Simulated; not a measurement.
TaN (interface cell)

```yaml
crystal:
  lattice:
    - [3.12348, 0.00000, 0.00000]
    - [-1.56174, 2.70501, 0.00000]
    - [0.00000, 0.00000, 18.21677]
  atoms:
    - { symbol: N, position: [0.00000, 0.00000, 0.05940] }
    - { symbol: Ta, position: [0.00000, 0.00000, 0.25545] }
    - { symbol: Ta, position: [0.66667, 0.33333, 0.10877] }
    - { symbol: N, position: [0.33333, 0.66667, 0.18425] }
    - { symbol: Ta, position: [0.33333, 0.66667, 0.39331] }
    - { symbol: N, position: [0.66667, 0.33333, 0.32762] }
    - { symbol: Ta, position: [0.00000, 0.00000, 0.52335] }
    - { symbol: N, position: [0.00000, 0.00000, 0.73242] }
    - { symbol: N, position: [0.66667, 0.33333, 0.58905] }
    - { symbol: Ta, position: [0.33333, 0.66667, 0.66122] }
    - { symbol: N, position: [0.33333, 0.66667, 0.85726] }
    - { symbol: Ta, position: [0.66667, 0.33333, 0.80790] }
```

These are results of DFT PBE, scalar-relativistic, plane waves, PAW, not measurements.

Core electrons are frozen (PAW), and the valence fields are smoothed inside the atomic spheres.

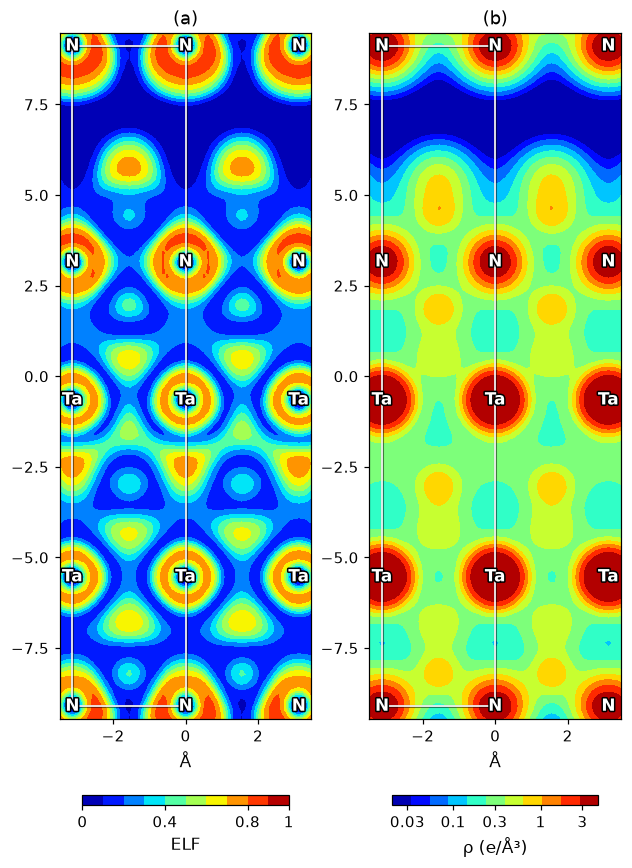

Figure 1. (a) ELF; (b) valence pseudo-density on the (100) plane of the calculation cell.

Q: Interpret the plot.

A: The plane passes through N and Ta nuclei. Atoms just off the plane (Ta, 0.9 Å away and N, 0.9 Å away) can leave unmarked features too. Between the atoms the lowest density in this plane is 0.005 e/Å³. The ELF has a maximum of about 0.75 in the space between the atoms, 1.8 Å from four Ta atoms, on no atom or two-centre bond. The features right at Ta lie inside the PAW spheres, where the map follows smoothed inner orbitals and isn't to be read closely.

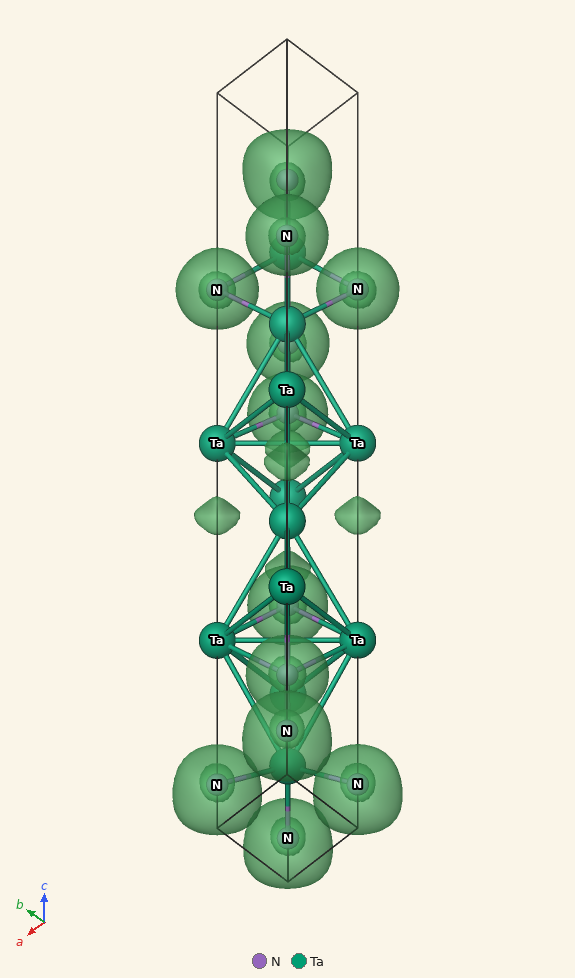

Figure 2. Isosurface of the electron localisation function at 0.65 (green), seen at an oblique angle. Core shells and regions of very low density are left out. Sticks mark near contacts.

Q: Where are the electrons localised?

A: The surface consists of six regions wrapped around N (the valence shell of each) and two pockets between the atoms, centred on no nucleus (multi-centre or interstitial), counted in one cell of 12 atoms. Regions shared between cells count once.


Ta–N (2.02 Å): the ELF peaks at about 0.80 in the valence shell of N, 0.6 Å from its nucleus, and is about 0.30 at the midpoint (no localised pair shows between them). Ta–Ta (2.98 Å): the ELF is about 0.35 at the midpoint.

Q: Does the calculation make it a metal, or give it a gap?

A: It has no gap at the Fermi level in this calculation.

Run time: the PBE cell relaxation behind this (12 atoms in its input) took 4.1 min of wall time on 2 threads of Intel Xeon Platinum 8488C (Sapphire Rapids), with a peak memory of 0.76 GiB. The command was `dft run input.yaml --threads 2 --pin off --max-ram 5120MiB --backend cpu --events-out ev --progress --plain --runs-dir out`. The host was shared, and the program was a development build.
